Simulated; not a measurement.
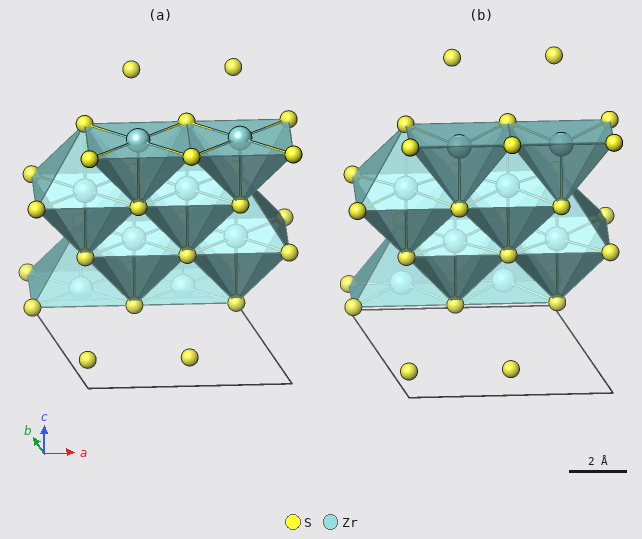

The structure of a slab of composition ZrS₂ (cut from the P-3m1 phase) before (left) and after (right) a relaxation, at one scale.

A polyhedral model of the 2 × 1 repeat of the cell, outlined in the plane, without the vacuum, seen from a free direction.

Case: (0 1 1) slab, atoms relaxed. The slab is the (0 1 1) face of ZrS2.

Computed with DFT PBEsol, scalar-relativistic, plane waves, PAW. Set-up: plane-wave cutoff 420 eV; k-point mesh 8 × 4 × 1; occupations gaussian; smearing width 0.05 eV; no spin polarisation; dipole correction; atoms relaxed in a fixed cell; force threshold 0.02 eV/Å; at most 60 steps.

**What changed between the two?**

Over 6 accepted moves (9 points after the start) the energy falls by 0.786 eV per cell of the calculation. Largest force component: 1.8 eV/Å at the start, 0.017 eV/Å at the end. The line search rejected the trial steps at points 3, 5 of the run, counted from 0. 1 step only repeated the SCF at the same geometry. The largest moves relative to the layer's centre, 0.41 Å, are those of S atoms. By element the largest moves are S 0.41 Å, Zr 0.23 Å. The cell doesn't change. Among the contacts that change: S–Zr 2.549 → 2.434 Å, S–Zr 2.549 → 2.611 Å, S–Zr 2.549 → 2.491 Å, S–Zr 2.549 → 2.521 Å. Among the angles between lasting bonds that change: S–Zr–S 180.0° → 161.4°, S–Zr–S 90.7° → 106.4°, S–Zr–S 180.0° → 174.3°.

Run time: the PBEsol relaxation behind this (12 atoms in its input) took 10 min of wall time on one thread (processor not recorded). The program was a development build.
